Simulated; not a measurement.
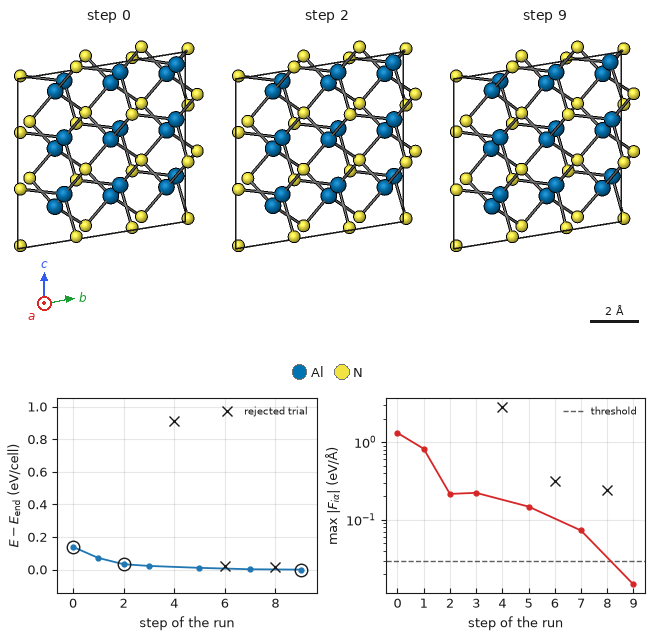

Frames of a relaxation of a defect cell of composition Al$_{18}$N$_{17}$, marked on the history of the run. The picture is a ball-and-stick view of the cell of the calculation, reduced to other axes, seen along the a axis. Lengths and directions refer to the drawn axes.

Level of theory: DFT PBEsol, scalar-relativistic, plane waves, PAW. (plane-wave cutoff 420 eV; k-point mesh 2 × 2 × 2; occupations gaussian; smearing width 0.02 eV; mesh shifted by (0.5, 0.5, 0.5); collinear spin; atoms relaxed in a fixed cell; force threshold 0.03 eV/Å; at most 40 steps)

Q: What happens along the run?

A: The atom that moves furthest is an Al atom (0.15 Å roughly along [1 −2 2]). Largest moves by element: Al 0.15 Å, N 0.08 Å. The lattice vectors keep their values. Near-neighbour distances that change, for instance: Al–N 1.820 → 1.902 Å, Al–N 1.920 → 1.883 Å, Al–N 1.861 → 1.890 Å, Al–N 1.892 → 1.914 Å. Among the angles between lasting bonds that change: N–Al–N 114.0° → 107.5°, Al–N–Al 112.8° → 107.6°, Al–N–Al 109.9° → 113.7°. The energy falls by 0.140 eV per cell of the calculation in 6 accepted moves (9 points after the start). Largest force component: 1.3 eV/Å at the start, 0.015 eV/Å at the end. The line search rejected the trial steps at points 4, 6, 8 of the run, counted from 0. Cost: 96 s on 8 threads of Arm Neoverse V1 (shared host), peak memory 1.6 GiB. From step 0 to 2: an Al atom moves most (0.11 Å), energy −0.106 eV per cell of the calculation. From step 2 to 9: Al atoms move most (0.06 Å), energy −33.2 meV per cell of the calculation.

Limits of the set-up: the periodic images lie only 7.3 Å apart, so the values are limited by the cell's size.
